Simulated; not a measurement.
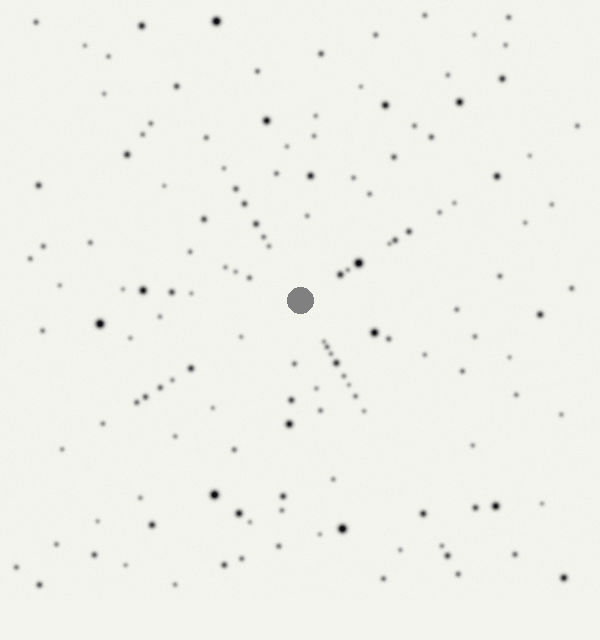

Simulated back-reflection Laue pattern (white X-rays, 0.45 to 2.2 Å, flat plate covering ±45° about the beam, kinematic intensities, seen from the source).

Q: Which symmetry elements lie along the beam?

A: 1: no symmetry.

The crystal is Mo3Se4, space group R-3 (No. 148), a = 9.69 Å, c = 11.41 Å (hexagonal axes). Structure: coordinates from a relaxation with the program, DFT PBE, scalar-relativistic, plane waves, PAW.

The direction [100] points towards the source.

The PBE cell relaxation behind this (14 atoms in its input) needed 3.8 min on 4 threads of Arm Neoverse V2, with a peak memory of 1.7 GiB. The host was shared, so the time is rough. The program was a development build.
